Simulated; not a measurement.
# Geometry relaxation of Al$_{3}$Cu$_{2}$

- system: Al$_{3}$Cu$_{2}$ (P-1, 5 atoms in the cell)
- method: DFT r2SCAN, scalar-relativistic, plane waves, PAW

The structure derives from a Materials Project entry. The run did not end well. It belongs to a series of runs on one base structure; here: shear of c along a, cell held, atoms relaxed: +1.0 %. Figures and captions count atoms from 1; the log counts them from 0 in places.

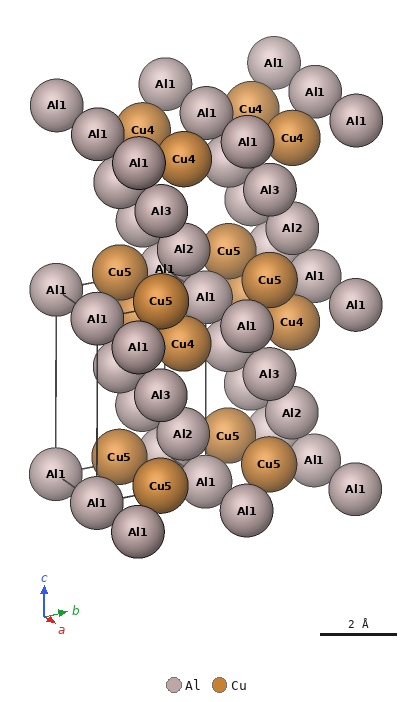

Figure 1. The starting structure (spheres-only view of the cell of the calculation, repeated 2 × 2 × 2, seen slightly off an axis; atoms are numbered from 1 in the order of the input).

### The input
```yaml
crystal:
  lattice:
    - [4.1018117866, 0.0, 0.0]
    - [-2.0509058933, 3.5522732087, 0.0]
    - [0.0498986139, 0.0, 4.9898613914]
  atoms:
    - { symbol: Al, position: [0.0, 0.0, 0.0] }
    - { symbol: Al, position: [0.3333333333, 0.6666666667, 0.3501725388] }
    - { symbol: Al, position: [0.6666666667, 0.3333333333, 0.6498274612] }
    - { symbol: Cu, position: [0.3333333333, 0.6666666667, 0.8401683194] }
    - { symbol: Cu, position: [0.6666666667, 0.3333333333, 0.1598316806] }
basis:
  ecutwfc: 500
kpoints:
  mp_grid: { grid: [12, 12, 8] }
hamiltonian:
  xc: r2scan
scf:
  occupations: { method: gaussian, width: 0.1 }
output:
  forces: true
  stress: true
  eigenvalues: true
relax:
  adjacent_minimum: "off"
  f_tol: 0.008
  max_steps: 40
```

Hardware: 1 thread of AMD EPYC (Zen 3), 192 GiB of memory available, shared host.

Command:
```bash
dft run input.yaml --threads 1 --pin off --max-ram 2560MiB --backend cpu --events-out ev --progress --plain --runs-dir out
```

### Output
```
Warning: output.stress: scf.convergence.dr2_threshold = 6.4e-8 eV (the default of a walk held to its f_tol) is looser than the 5e-10 eV advised for a printed stress (1e-10 eV for each atom of the cell: 5). What an SCF threshold leaves in a stress goes as its square root, and in the free energy as the threshold itself, and one threshold admits the most on a small cell: of the crystals measured, under no hybrid functional and no lock of the moments, on runs that ended without the residual-converged pass, on stresses that held no estimate of that error, the worst erred by over 100 MPa in a component at 1e-7 eV an atom and by under 5 at 1e-10. Every solve of this run answers to scf.convergence.dr2_threshold, and the tensor of one is reported: a single SCF on the reported geometry and on this run's grids (its basis.xc_grid and basis.ecutrho_ratio typed), with scf.convergence.dr2_threshold at 5e-10 eV or tighter, prints it and tightens no other solve. Else set scf.convergence.dr2_threshold to 5e-10 eV or tighter. The threshold is an SCF's pass mark: one that does not reach it within its budget of iterations ends unconverged, or closes short of it on a stop that the run arms, and scf.convergence.dr2_threshold's page says what that costs each kind of run
Engine: dft, x86_64-unknown-linux-gnu
Pseudopotentials: kind: paw
Pseudopotential: Al, paw, valence charge 3, recommended cutoff 500 eV (meta_gga), Al.paw
Pseudopotential: Cu, paw, valence charge 19, recommended cutoff 500 eV (meta_gga), Cu.paw
Functional definition: r2SCAN
  parameter k0 = 0.174
  parameter k1 = 0.065
  parameter a1 = 4.9479
  exchange = r2scan_x(k0 = k0, k1 = k1, a1 = a1)
  correlation = r2scan_c
Crystal: 5 atoms, lattice volume = 72.706 Å³
Basis set: ecut = 500 eV, 1865 PW (Γ), exchange–correlation on 120×120×160 points (64 copies of the dense FFT grid, shifted against one another)
Bands: 29, of which v1, the nominal top of the filled ones, is band 24 counted from 1 (23 counted from 0)
Symmetry: 2 space group operations
Space group: P-1 (ITA 2), of the structure as read, at distance tolerance 4.2e-5 Å
k-points: 580 of 1152
Non-local potential: Al, projectors of the file, l = 0: 2, l = 1: 2, l = 2: 1
Non-local potential: Cu, projectors of the file, l = 0: 3, l = 1: 2, l = 2: 3, l = 3: 1
PAW form: soft (Blöchl's): semilocal exchange-correlation on the pseudo side does not see the compensation charge
PAW frozen core: Al, regenerated for the run's functional (the file was generated under x = pbe(κ = 0.804, μ = 0.2195149727645171), c = pbe(β = 0.06672455060314922))
PAW frozen core: Cu, regenerated for the run's functional (the file was generated under x = pbe(κ = 0.804, μ = 0.2195149727645171), c = pbe(β = 0.06672455060314922))
PAW one-centre angular grid: Al, 302 points (default); XC on 160 Gauss nodes
PAW one-centre angular grid: Cu, 590 points (default); XC on 160 Gauss nodes
Initial density: superposition of atomic densities (neutral atoms: chi_scale 0, normalization atom), corrected by the library's trained network
Initial wavefunctions: pseudopotential atomic-orbital guess
Functional: x = r2scan, c = r2scan; τ floored in thin density (d = 2e-4 eV/Å³)
SCF iter   1: F=—  HF=-14884.683533 eV  |F-HF|=—  |Δ(HF+E_count)|=         —  Δρ=2.45e-2  dr2=2.93e-1  dr2_τ=1.80e-2  ethr=1.77e-3  ⟨swp⟩=6.4  Hψ=76434  notcnv=0
preconditioner: auto → Kerker (q_TF=auto, 2.537 Å⁻¹)  [metal: Δε(μ)=0.003 eV  Ē_g=8.213 eV  σ=0.100 eV  W_gap=0.02  n_scr=22 (ndim 8)  ℏωp=24.2 eV  f_vac=0.001  D(μ)=1.16/eV (n_scr^D=2)]
SCF iter   2: F=—  HF=-14884.716065 eV  |F-HF|=—  |Δ(HF+E_count)|=   3.25e-2  Δρ=1.67e-2  dr2=1.03e-1  dr2_τ=1.70e-3  ethr=6.23e-4  ⟨swp⟩=2.1  Hψ=31883  notcnv=0  defer=628
SCF iter   3: F=—  HF=-14884.678807 eV  |F-HF|=—  |Δ(HF+E_count)|=   3.73e-2  Δρ=4.81e-3  dr2=1.78e-2  dr2_τ=5.93e-5  ethr=2.20e-4  ⟨swp⟩=2.1  Hψ=27104  notcnv=0  defer=628
SCF iter   4: F=—  HF=-14884.674319 eV  |F-HF|=—  |Δ(HF+E_count)|=   4.49e-3  Δρ=1.16e-3  dr2=8.69e-4  dr2_τ=1.09e-5  ethr=3.78e-5  ⟨swp⟩=1.1  Hψ=21574  notcnv=0  defer=625
SCF iter   5: F=—  HF=-14884.674438 eV  |F-HF|=—  |Δ(HF+E_count)|=   1.19e-4  Δρ=5.61e-4  dr2=2.56e-4  dr2_τ=1.43e-6  ethr=1.85e-6  ⟨swp⟩=2.0  Hψ=23100  notcnv=0  defer=625
SCF iter   6: F=—  HF=-14884.674373 eV  |F-HF|=—  |Δ(HF+E_count)|=   6.48e-5  Δρ=2.20e-4  dr2=3.04e-5  dr2_τ=1.33e-7  ethr=5.44e-7  ⟨swp⟩=2.5  Hψ=25229  notcnv=0  defer=625
SCF iter   7: F=—  HF=-14884.674374 eV  |F-HF|=—  |Δ(HF+E_count)|=   1.18e-6  Δρ=6.88e-5  dr2=2.19e-6  dr2_τ=7.16e-9  ethr=6.48e-8  ⟨swp⟩=2.4  Hψ=24626  notcnv=0  defer=625
SCF iter   8: F=-14884.674374 eV  HF=-14884.674374 eV  |F-HF|=5.15e-8  |Δ(HF+E_count)|=   1.34e-8  Δρ=1.15e-5  dr2=1.62e-7  dr2_τ=7.32e-10  ethr=3.40e-9  ⟨swp⟩=8.4  Hψ=73797  notcnv=0
SCF 1 converged in 8 iterations: F = -14884.674374 eV  dr2 = 1.62e-7
  greatest PAW one-centre occupation: 1.000 electrons in one spin orbital (limit 2), on the Cu atom at site 4 (counted from 0), in its partial waves of l = 0
relax step   1: F+E_penalty+E_count = -14884.67437440 eV  Δ(F+E_penalty+E_count) = +0.000e0 eV  max|allowed force component| = 1.698e-2 eV/Å  Δτ_max = 0.0000 Å  (8 SCF iters, dr2 threshold 1.60e-6 eV, accepted)
Initial density: handed on by an earlier stage of this run
Initial wavefunctions: those handed on with the density
iter 1 solved again at ethr=9.88e-9 eV; its pass at ethr=3.10e-3 eV (dr2=4.65e-6 eV) is discarded
SCF iter   1: F=—  HF=-14884.674328 eV  |F-HF|=—  |Δ(HF+E_count)|=         —  Δρ=1.21e-4  dr2=4.59e-6  dr2_τ=9.15e-5  ethr=9.88e-9  ⟨swp⟩=2.0  Hψ=56561  notcnv=0
preconditioner: auto → Kerker (q_TF=auto, 2.537 Å⁻¹)  [metal: Δε(μ)=0.001 eV  Ē_g=8.043 eV  σ=0.100 eV  W_gap=0.01  n_scr=22 (ndim 8)  ℏωp=24.2 eV  f_vac=0.001  D(μ)=1.12/eV (n_scr^D=2)]
SCF iter   2: F=—  HF=-14884.674401 eV  |F-HF|=—  |Δ(HF+E_count)|=   7.21e-5  Δρ=6.24e-5  dr2=1.84e-6  dr2_τ=7.53e-8  ethr=9.78e-9  ⟨swp⟩=2.0  Hψ=29883  notcnv=0
SCF iter   3: F=—  HF=-14884.674400 eV  |F-HF|=—  |Δ(HF+E_count)|=   2.72e-7  Δρ=2.60e-5  dr2=3.77e-7  dr2_τ=3.45e-9  ethr=3.92e-9  ⟨swp⟩=2.0  Hψ=28395  notcnv=0
SCF iter   4: F=—  HF=-14884.674400 eV  |F-HF|=—  |Δ(HF+E_count)|=   1.24e-7  Δρ=2.78e-5  dr2=3.39e-7  dr2_τ=2.30e-9  ethr=8.03e-10  ⟨swp⟩=2.0  Hψ=28675  notcnv=0
SCF iter   5: F=-14884.674400 eV  HF=-14884.674400 eV  |F-HF|=1.80e-8  |Δ(HF+E_count)|=   7.54e-8  Δρ=5.38e-6  dr2=2.77e-8  dr2_τ=3.81e-10  ethr=1.36e-10  ⟨swp⟩=5.8  Hψ=70711  notcnv=0
SCF 2 converged in 5 iterations: F = -14884.674400 eV  dr2 = 2.77e-8
relax step   2: F+E_penalty+E_count = -14884.67440031 eV  Δ(F+E_penalty+E_count) = -2.592e-5 eV  max|allowed force component| = 1.125e-2 eV/Å  Δτ_max = 0.0008 Å  (5 SCF iters, accepted)
SCF iter   1: F=—  HF=-14884.674055 eV  |F-HF|=—  |Δ(HF+E_count)|=         —  Δρ=2.68e-4  dr2=2.07e-5  dr2_τ=4.65e-4  ethr=4.62e-7  ⟨swp⟩=2.0  Hψ=35206  notcnv=0  defer=6
preconditioner: auto → Kerker (q_TF=auto, 2.537 Å⁻¹)  [metal: Δε(μ)=0.001 eV  Ē_g=8.044 eV  σ=0.100 eV  W_gap=0.01  n_scr=22 (ndim 8)  ℏωp=24.2 eV  f_vac=0.001  D(μ)=1.12/eV (n_scr^D=2)]
SCF iter   2: F=—  HF=-14884.674424 eV  |F-HF|=—  |Δ(HF+E_count)|=   3.69e-4  Δρ=1.41e-4  dr2=9.34e-6  dr2_τ=3.53e-7  ethr=4.41e-8  ⟨swp⟩=2.0  Hψ=35151  notcnv=0  defer=9
SCF iter   3: F=—  HF=-14884.674423 eV  |F-HF|=—  |Δ(HF+E_count)|=   1.43e-6  Δρ=6.17e-5  dr2=1.92e-6  dr2_τ=1.15e-8  ethr=1.99e-8  ⟨swp⟩=2.0  Hψ=27967  notcnv=0  defer=9
SCF iter   4: F=—  HF=-14884.674423 eV  |F-HF|=—  |Δ(HF+E_count)|=   4.02e-7  Δρ=1.81e-5  dr2=1.77e-7  dr2_τ=1.42e-9  ethr=4.09e-9  ⟨swp⟩=2.0  Hψ=27742  notcnv=0  defer=9
SCF iter   5: F=—  HF=-14884.674423 eV  |F-HF|=—  |Δ(HF+E_count)|=   6.91e-8  Δρ=2.99e-5  dr2=3.97e-7  dr2_τ=2.45e-9  ethr=1.36e-10  ⟨swp⟩=8.3  Hψ=73836  notcnv=0
SCF iter   6: F=-14884.674423 eV  HF=-14884.674423 eV  |F-HF|=9.48e-10  |Δ(HF+E_count)|=   9.22e-8  Δρ=2.21e-6  dr2=4.57e-9  dr2_τ=5.53e-12  ethr=1.36e-10  ⟨swp⟩=3.1  Hψ=67128  notcnv=0
SCF 3 converged in 6 iterations: F = -14884.674423 eV  dr2 = 4.57e-9
relax step   3: F+E_penalty+E_count = -14884.67442297 eV  Δ(F+E_penalty+E_count) = -2.266e-5 eV  max|allowed force component| = 1.542e-3 eV/Å  Δτ_max = 0.0018 Å  (6 SCF iters, accepted)
```

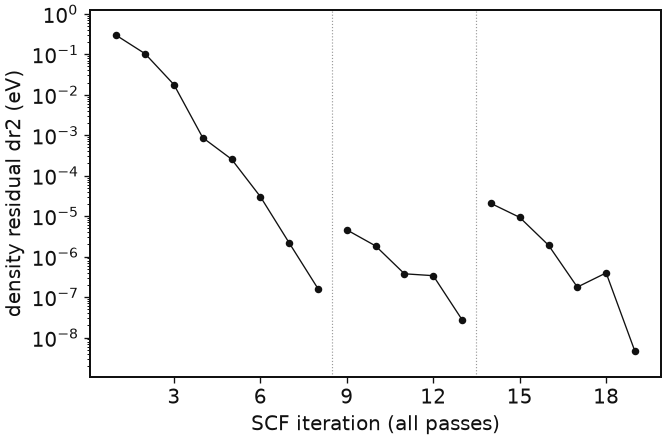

Figure 2. Convergence of the self-consistent field: density residual dr2 against the SCF iteration. The dotted lines part the SCF passes of the relaxation: geometry steps, rejected trials and re-solves on a re-selected basis. The passes take 8, 5 and 6 iterations.

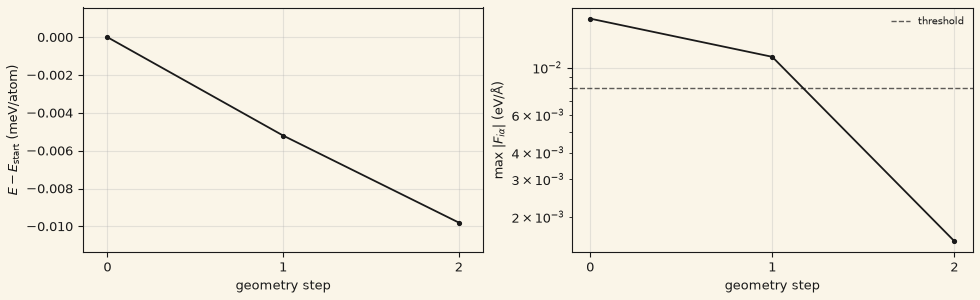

Figure 3. Progress of the relaxation, step by step (the first geometry is step 0 here and step 1 in the log). The run was cut off at its time limit before it had confirmed the relaxation, so the last structure need not be the relaxed one. After 2 geometry steps the energy has fallen by next to nothing (0.0 meV per atom). Largest force component: 0.017 eV/Å at the start, 0.0015 eV/Å at the end. No atom moves by more than 0.005 Å. The cell doesn't change. The space group stays P-1 (No. 2).

### Trajectory as extended XYZ (Å, eV, eV/Å), 3 frames, from step=1 to step=3
```
5
Lattice="4.1018 0.0000 0.0000 -2.0509 3.5523 0.0000 0.0499 0.0000 4.9899" Properties=species:S:1:pos:R:3:forces:R:3 step=1 energy=-14884.67437
Al    0.0000    0.0000    0.0000    0.0000   0.0000   0.0000
Al    0.0175    2.3682    1.7473   -0.0074   0.0004  -0.0002
Al    2.0833    1.1841    3.2425    0.0074  -0.0004   0.0002
Cu    0.0419    2.3682    4.1923   -0.0170   0.0004   0.0019
Cu    2.0589    1.1841    0.7975    0.0170  -0.0004  -0.0019
5
Lattice="4.1018 0.0000 0.0000 -2.0509 3.5523 0.0000 0.0499 0.0000 4.9899" Properties=species:S:1:pos:R:3:forces:R:3 step=2 energy=-14884.67440
Al    0.0000    0.0000    0.0000    0.0000   0.0000   0.0000
Al    0.0172    2.3682    1.7473   -0.0033   0.0002  -0.0002
Al    2.0836    1.1841    3.2425    0.0033  -0.0002   0.0002
Cu    0.0411    2.3682    4.1924   -0.0112   0.0002   0.0011
Cu    2.0597    1.1841    0.7974    0.0112  -0.0002  -0.0011
5
Lattice="4.1018 0.0000 0.0000 -2.0509 3.5523 0.0000 0.0499 0.0000 4.9899" Properties=species:S:1:pos:R:3:forces:R:3 step=3 energy=-14884.67442
Al    0.0000    0.0000    0.0000    0.0000   0.0000   0.0000
Al    0.0174    2.3682    1.7474    0.0015   0.0000   0.0001
Al    2.0834    1.1841    3.2425   -0.0015   0.0000  -0.0001
Cu    0.0393    2.3682    4.1926   -0.0009   0.0000  -0.0003
Cu    2.0615    1.1841    0.7973    0.0009   0.0000   0.0003
```

### Outcome

| quantity | value |
| --- | --- |
| outcome | stopped at the time limit |
| space group (tolerance 0.01 Å) | P-1 (2) |
| final cell | a = 4.102 Å, b = 4.102 Å, c = 4.990 Å, α = 90.29°, β = 89.43°, γ = 120.00° |
| wall time | 8 min |
| peak memory | 1.4 GiB |

The run was cut off by its time limit, so the output is incomplete. Warnings of the run: the SCF threshold is looser than advised for the printed stress.
